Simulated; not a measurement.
# Zn₁₇Se₁₆ (charge +2): geometry relaxation (part 2 of 3)

Continued. System: Zn₁₇Se₁₆ (defect cell, 33 atoms in the cell, total charge +2). Method: DFT PBE, scalar-relativistic, plane waves, PAW, no spin polarisation; cutoff 420 eV, 2×2×2 k-mesh, Gaussian smearing of 0.01 eV. The structure derives from a Materials Project entry. It belongs to a series of runs on one base structure; here: Zn interstitial, charge +2, atoms relaxed at the host's cell.

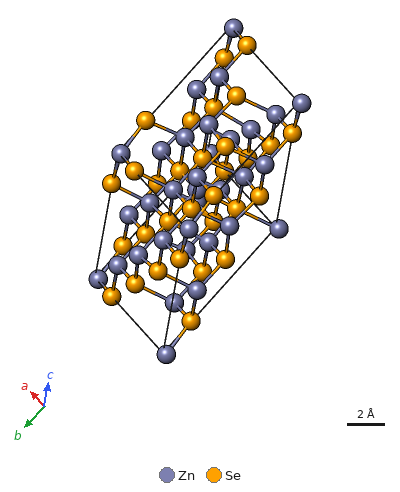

*The geometry at step 4 of the log (ball-and-stick view of the cell of the calculation, seen at an oblique angle).*

**Output, continued**
```
--- Forces (eV/Å), atoms counted from 1 ---
  atom   1  Zn    -0.00097947    -0.00901570     0.00002941
  atom   2  Zn    -0.00032605    -0.00076843    -0.00815444
  atom   3  Zn    -0.00035877    -0.00073119    -0.00138758
  atom   4  Zn     0.00079322     0.00082411    -0.00152234
  atom   5  Zn     0.00116572    -0.00175226     0.00008911
  atom   6  Zn    -0.01071023     0.01106003     0.01255463
  atom   7  Zn     0.00063047    -0.00001450    -0.00050029
  atom   8  Zn     0.00074601    -0.00047702    -0.00094390
  atom   9  Zn    -0.01287409    -0.01134456    -0.01073804
  atom  10  Zn     0.00150685    -0.00107558     0.00677137
  atom  11  Zn    -0.00045984     0.00851761    -0.00069866
  atom  12  Zn    -0.00818258     0.00172955    -0.00042198
  atom  13  Zn    -0.00085902     0.00002587     0.00014932
  atom  14  Zn     0.00903317    -0.00917182     0.00882288
  atom  15  Zn     0.00636357     0.00150240     0.00099154
  atom  16  Zn     0.01255845     0.01392303    -0.01351770
  atom  17  Se     0.00087806     0.00183991    -0.00160244
  atom  18  Se     0.00231167    -0.00189206     0.00117469
  atom  19  Se     0.00163012     0.00045730     0.00087071
  atom  20  Se    -0.00170407    -0.00224347    -0.00100299
  atom  21  Se     0.00282556    -0.00123302     0.00134827
  atom  22  Se     0.01072686    -0.01042527    -0.01188512
  atom  23  Se    -0.00268886     0.00075867    -0.00245012
  atom  24  Se     0.00076684     0.00038002    -0.00193971
  atom  25  Se    -0.00055864     0.00220541     0.00246379
  atom  26  Se    -0.00741433     0.00778776    -0.00674142
  atom  27  Se    -0.01222482    -0.01097724     0.01240562
  atom  28  Se     0.01106262     0.01027536     0.01004599
  atom  29  Se     0.00025505    -0.00156268     0.00161789
  atom  30  Se     0.00006483     0.00002645     0.00092265
  atom  31  Se    -0.00144804    -0.00062098     0.00029191
  atom  32  Se    -0.00228032    -0.00065046     0.00342839
  atom  33  Zn    -0.00024602     0.00263968    -0.00047638
  max |Σ_I F_I| component: 4.96e-6 eV/Å
--- Charged-cell corrections in eV (Makov–Payne, q = +2.000 e, ε = 10.789) ---
  F (periodic)     = -143965.490787  (uncorrected; the corrections below are reported, never added to it)
  E_corr1          = +0.847408  (monopole, q²α_M/2εL)
  F Makov-Payne    = -143964.643379  (F + E_corr1; no measured alignment; for a localised charge, not one spread in a band: unchecked)
  no potential alignment in this run, which stands beside a crystal: run the host's input off dft write-host-input, and read the two finished runs by dft place-levels (neither reads a slab, a wire or a sheet, whose cell leaves a vacuum)
--- Band table (eV) ---
  k-point 0: bands = ["-40.4228", "-40.4218", "-40.4216", "-40.4213", "-40.4046", "-40.4046", "-40.4036", "-40.4035", "-40.4034", "-40.4033", ... 65 levels left out ..., "-40.1659", "-40.1658", "-40.1658", "-40.1657", "-40.1656", "-6.3657", "-6.1653", "-6.1651", "-6.1650", "-5.7788", "-5.7781", "-5.7779", "-5.7302", "-5.6343", "-5.6342", "-5.6339", "-5.6336", "-5.6334", "-5.6332", "-5.6323", "-5.6322", "-0.3649", "-0.3646", "-0.3017", "-0.3016", "-0.3014", "0.0063", "0.2045", "0.2046",
      "0.2048", "0.2144", "0.2145", "0.2146", "0.2229", "0.2229", "0.2231", "0.2328", "0.2328", "0.2619", "0.2619", "0.2620", "0.2640", "0.2707", "0.2708", "0.2708", "0.2953", "0.2953", "0.3306", "0.3309", "0.3309", "0.3381", "0.3382", "0.3431", "0.3469", "0.3470", "0.3471", "0.3474", "0.3475", "0.3476", "0.3648", "0.3648", "0.3650", "0.4083", "0.4378", "0.4378", "0.4379", "0.4528", "0.4529", "0.4530",
      "0.4587", "0.4587", "0.4588", "0.4758", "0.4759", "0.5130", "0.5131", "0.5132", "0.5187", "0.5188", "0.5422", "0.5422", "0.5504", "0.5504", "0.5505", "0.5593", "0.5831", "0.5832", "0.5833", "0.6369", "0.6371", "0.6371", "0.6403", "0.6404", "0.6404", "0.6578", "0.6578", "0.6578", "0.6808", "0.7104", "0.7104", "0.7105", "0.7397", "0.7398", "0.7399", "0.7502", "0.7503", "1.6458", "2.0590", "2.0600",
      "2.0603", "2.1561", "2.1562", "2.1566", "2.1901", "2.1903", "2.1906", "2.2268", "2.2272", "3.1337", "3.6362", "3.6363", "3.6367", "3.7043", "4.1761", "4.1768", "4.1772", "4.2558", "4.2564", "4.2565", "4.3023", "4.3023", "4.3342", "4.3343", "4.3350", "4.9077", "4.9080", "4.9083", "5.0708", "5.0710", "5.0722", "5.0728", "5.0729", "5.1118", "5.1119", "5.1122", "5.1585", "6.0555", "6.0558", "6.0560",
      "6.1422", "6.1424", "6.1788", "6.1790", "6.1793", "8.4625", "9.2494", "9.2498", "9.2500", "9.4888", "10.1014", "10.1020", "10.1025", "10.1977", "10.1983", "10.1994", "10.4014", "10.4022", "10.4610", "10.4613", "10.4620", "11.8241", "11.8408", "11.8413", "11.8421", "12.0885", "12.0887", "12.0967", "12.0970", "12.0982", "12.2057", "12.2623", "12.2633", "12.2646", "12.7287", "12.7292", "12.7295", "13.0789", "13.0791", "13.0792",
      "13.0964", "13.0972", "13.0977", "13.1351", "13.1351", "13.1675", "13.8266", "13.8274", "13.8285", "14.0883", "14.0884"]
  k-point 1: bands = ["-40.4228", "-40.4218", "-40.4216", "-40.4213", "-40.4046", "-40.4046", "-40.4036", "-40.4035", "-40.4034", "-40.4033", ... 65 levels left out ..., "-40.1659", "-40.1658", "-40.1658", "-40.1657", "-40.1656", "-6.4574", "-6.1238", "-6.0011", "-6.0005", "-5.9587", "-5.8411", "-5.8073", "-5.8073", "-5.8001", "-5.7014", "-5.6350", "-5.6203", "-5.6202", "-5.5764", "-5.5214", "-5.5213", "-0.3657", "-0.3651", "-0.3021", "-0.3019", "-0.3018", "-0.0015", "0.1822", "0.2032",
      "0.2033", "0.2035", "0.2092", "0.2188", "0.2188", "0.2372", "0.2441", "0.2470", "0.2471", "0.2473", "0.2543", "0.2565", "0.2734", "0.2794", "0.2795", "0.2903", "0.2904", "0.2948", "0.3033", "0.3129", "0.3130", "0.3198", "0.3327", "0.3337", "0.3337", "0.3370", "0.3502", "0.3588", "0.3588", "0.3664", "0.3862", "0.3862", "0.3983", "0.3994", "0.4322", "0.4322", "0.4504", "0.4606", "0.4606", "0.4774",
      "0.4774", "0.4824", "0.4842", "0.4879", "0.4976", "0.5029", "0.5030", "0.5031", "0.5150", "0.5271", "0.5312", "0.5312", "0.5330", "0.5370", "0.5432", "0.5662", "0.5662", "0.5888", "0.5909", "0.5935", "0.5982", "0.6259", "0.6354", "0.6361", "0.6361", "0.6495", "0.6519", "0.6519", "0.6578", "0.6648", "0.6689", "0.7472", "0.7473", "0.7474", "0.7816", "0.8060", "0.8060", "1.5774", "1.9608", "1.9757",
      "1.9761", "2.0188", "2.0969", "2.1291", "2.1296", "2.2045", "2.2270", "2.5214", "2.9306", "3.2726", "3.2729", "3.3409", "3.4092", "3.7392", "3.7397", "3.7712", "4.0393", "4.1932", "4.1933", "4.2779", "4.5939", "4.7068", "4.7068", "4.7625", "4.9121", "4.9126", "4.9315", "4.9677", "4.9688", "4.9771", "4.9775", "5.0365", "5.0381", "5.0382", "5.2825", "5.6144", "5.6146", "5.6973", "5.7201", "5.7202",
      "5.7303", "5.7796", "5.7978", "6.1820", "6.1821", "8.7762", "9.1539", "9.8501", "9.8624", "9.8898", "9.8901", "9.9863", "10.2600", "10.2609", "10.4558", "10.5413", "10.5428", "10.5681", "10.6921", "10.8945", "10.9783", "11.0308", "11.0311", "11.1925", "11.3332", "11.5441", "11.5444", "11.5872", "11.6797", "12.0629", "12.2341", "12.4536", "12.4537", "12.5299", "12.5311", "12.6420", "12.6587", "12.8867", "12.9074", "12.9082",
      "13.1305", "13.1310", "13.2930", "13.3179", "13.3181", "13.3423", "13.3919", "13.4081", "13.4086", "13.4201", "13.4715"]
  k-point 2: bands = ["-40.4228", "-40.4218", "-40.4216", "-40.4213", "-40.4046", "-40.4046", "-40.4036", "-40.4035", "-40.4034", "-40.4033", ... 65 levels left out ..., "-40.1659", "-40.1658", "-40.1658", "-40.1657", "-40.1656", "-6.4574", "-6.1238", "-6.0011", "-6.0005", "-5.9587", "-5.8411", "-5.8073", "-5.8072", "-5.8001", "-5.7014", "-5.6350", "-5.6203", "-5.6202", "-5.5764", "-5.5215", "-5.5212", "-0.3656", "-0.3653", "-0.3021", "-0.3019", "-0.3018", "-0.0015", "0.1822", "0.2032",
      "0.2033", "0.2035", "0.2092", "0.2188", "0.2189", "0.2372", "0.2442", "0.2471", "0.2472", "0.2472", "0.2544", "0.2565", "0.2734", "0.2794", "0.2795", "0.2903", "0.2904", "0.2948", "0.3033", "0.3129", "0.3129", "0.3197", "0.3328", "0.3337", "0.3337", "0.3369", "0.3502", "0.3587", "0.3588", "0.3664", "0.3862", "0.3863", "0.3982", "0.3994", "0.4322", "0.4322", "0.4502", "0.4606", "0.4609", "0.4774",
      "0.4774", "0.4824", "0.4843", "0.4879", "0.4977", "0.5029", "0.5030", "0.5031", "0.5150", "0.5272", "0.5312", "0.5313", "0.5329", "0.5370", "0.5430", "0.5661", "0.5663", "0.5888", "0.5910", "0.5935", "0.5982", "0.6259", "0.6353", "0.6360", "0.6361", "0.6495", "0.6519", "0.6520", "0.6578", "0.6648", "0.6688", "0.7472", "0.7473", "0.7474", "0.7816", "0.8060", "0.8061", "1.5774", "1.9604", "1.9758",
      "1.9762", "2.0188", "2.0970", "2.1290", "2.1298", "2.2045", "2.2269", "2.5215", "2.9304", "3.2726", "3.2730", "3.3407", "3.4092", "3.7392", "3.7396", "3.7712", "4.0393", "4.1932", "4.1934", "4.2780", "4.5938", "4.7066", "4.7068", "4.7626", "4.9121", "4.9125", "4.9315", "4.9678", "4.9689", "4.9773", "4.9776", "5.0364", "5.0380", "5.0383", "5.2824", "5.6141", "5.6144", "5.6974", "5.7200", "5.7202",
      "5.7305", "5.7798", "5.7976", "6.1819", "6.1822", "8.7761", "9.1539", "9.8497", "9.8623", "9.8898", "9.8902", "9.9865", "10.2603", "10.2608", "10.4558", "10.5413", "10.5429", "10.5682", "10.6928", "10.8942", "10.9788", "11.0306", "11.0310", "11.1923", "11.3332", "11.5438", "11.5447", "11.5869", "11.6795", "12.0631", "12.2336", "12.4536", "12.4546", "12.5301", "12.5310", "12.6417", "12.6592", "12.8867", "12.9070", "12.9074",
      "13.1304", "13.1316", "13.2932", "13.3176", "13.3182", "13.3422", "13.3917", "13.4077", "13.4084", "13.4201", "13.4716"]
  k-point 3: bands = ["-40.4228", "-40.4218", "-40.4216", "-40.4213", "-40.4046", "-40.4046", "-40.4036", "-40.4035", "-40.4034", "-40.4033", ... 65 levels left out ..., "-40.1659", "-40.1658", "-40.1658", "-40.1657", "-40.1656", "-6.4574", "-6.1237", "-6.0010", "-6.0006", "-5.9588", "-5.8411", "-5.8073", "-5.8072", "-5.8001", "-5.7014", "-5.6350", "-5.6203", "-5.6203", "-5.5764", "-5.5214", "-5.5213", "-0.3656", "-0.3653", "-0.3021", "-0.3019", "-0.3017", "-0.0015", "0.1822", "0.2032",
      "0.2033", "0.2035", "0.2092", "0.2188", "0.2189", "0.2372", "0.2442", "0.2471", "0.2471", "0.2472", "0.2544", "0.2565", "0.2734", "0.2794", "0.2795", "0.2903", "0.2904", "0.2948", "0.3033", "0.3129", "0.3129", "0.3197", "0.3328", "0.3337", "0.3337", "0.3369", "0.3502", "0.3587", "0.3588", "0.3664", "0.3862", "0.3863", "0.3982", "0.3994", "0.4322", "0.4322", "0.4502", "0.4606", "0.4609", "0.4774",
      "0.4774", "0.4824", "0.4843", "0.4879", "0.4977", "0.5029", "0.5031", "0.5031", "0.5150", "0.5272", "0.5312", "0.5313", "0.5329", "0.5370", "0.5430", "0.5662", "0.5662", "0.5888", "0.5910", "0.5935", "0.5982", "0.6259", "0.6353", "0.6360", "0.6361", "0.6495", "0.6519", "0.6520", "0.6578", "0.6648", "0.6688", "0.7471", "0.7473", "0.7474", "0.7816", "0.8060", "0.8061", "1.5774", "1.9603", "1.9759",
      "1.9762", "2.0188", "2.0970", "2.1294", "2.1295", "2.2046", "2.2269", "2.5215", "2.9304", "3.2727", "3.2729", "3.3407", "3.4093", "3.7392", "3.7395", "3.7712", "4.0393", "4.1933", "4.1934", "4.2780", "4.5938", "4.7066", "4.7068", "4.7626", "4.9122", "4.9125", "4.9315", "4.9678", "4.9689", "4.9772", "4.9777", "5.0366", "5.0380", "5.0381", "5.2823", "5.6141", "5.6144", "5.6974", "5.7201", "5.7202",
      "5.7305", "5.7798", "5.7976", "6.1820", "6.1822", "8.7761", "9.1539", "9.8497", "9.8623", "9.8898", "9.8902", "9.9865", "10.2604", "10.2608", "10.4559", "10.5420", "10.5422", "10.5682", "10.6929", "10.8941", "10.9788", "11.0305", "11.0311", "11.1923", "11.3332", "11.5437", "11.5448", "11.5868", "11.6794", "12.0631", "12.2335", "12.4540", "12.4543", "12.5301", "12.5309", "12.6417", "12.6592", "12.8867", "12.9070", "12.9073",
      "13.1305", "13.1314", "13.2932", "13.3175", "13.3182", "13.3422", "13.3917", "13.4077", "13.4083", "13.4200", "13.4716"]
```

Run time: the PBE relaxation behind this (33 atoms in its input) took 3.1 min of wall time on 4 threads of Intel Xeon Platinum 8259CL (Skylake/Cascade Lake), with a peak memory of 3.8 GiB. Command: `dft run input.yaml --threads 4 --pin off --max-ram 10240MiB --backend cpu --events-out ev --progress --plain --runs-dir out`. The machine was shared, so the time is rough. The program was a development build.
